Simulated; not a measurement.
A periodic structure is given below.

```xyz
4
Lattice="4.5326 0.0000 0.0000 0.0000 4.5326 0.0000 0.0000 0.0000 6.0254" Properties=species:S:1:pos:R:3 pbc="T T T"
Cd    0.0000    0.0000    0.0000
Te    2.2663    0.0000    1.5063
Cd    2.2663    2.2663    3.0127
Te    0.0000    2.2663    4.5191
```

### Work out the structure from the coordinates.

The formula is CdTe. The lattice is body-centred tetragonal and the space group I-4m2 (No. 119). It has 4 atoms to the cell (2 Cd, 2 Te). The neighbours of Cd are four Te in a tetrahedral arrangement at 2.72 Å. About every Te there are four Cd in a tetrahedral arrangement at 2.72 Å. The bonds build a three-dimensional framework.

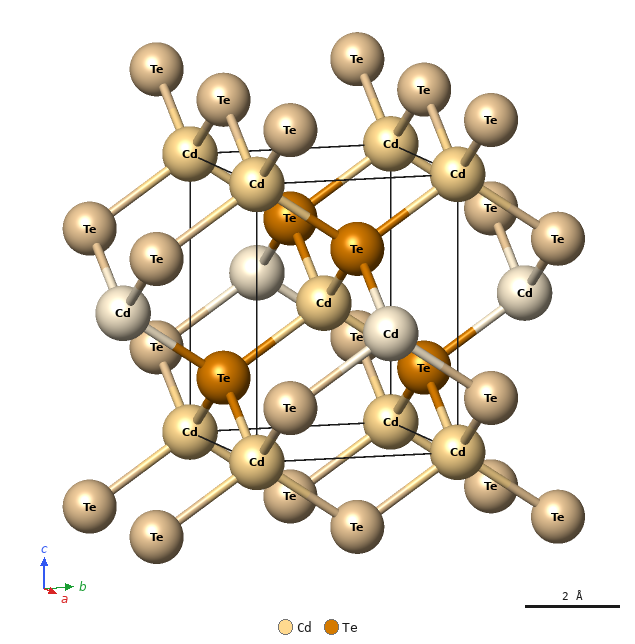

The image is a ball-and-stick drawing of a crystal, viewed slightly off an axis. The lines enclose the conventional unit cell; boundary atoms appear with their images. Outside the box, the atoms bonded to those within are drawn, in fainter colours.

Origin of the cell: a structure as deposited in the Crystallography Open Database. The cell was then strained or its atoms displaced on purpose. A calculation with the program used it as input.

At this level of theory the run's own cell isn't at rest (compressed, at 7 GPa), so its distances can differ from those at equilibrium, the more so the softer the solid.

Time and hardware: the r2SCAN single point behind this (2 atoms in its input) took 15 s of wall time on one thread of virtual AMD Turin (Zen 5), with a peak memory of 0.64 GiB. Launch command: `dft run input.yaml --threads 1 --pin off --max-ram 2560MiB --backend cpu --events-out ev --progress --plain --runs-dir out`. The host was shared with other jobs. The program was a development build.
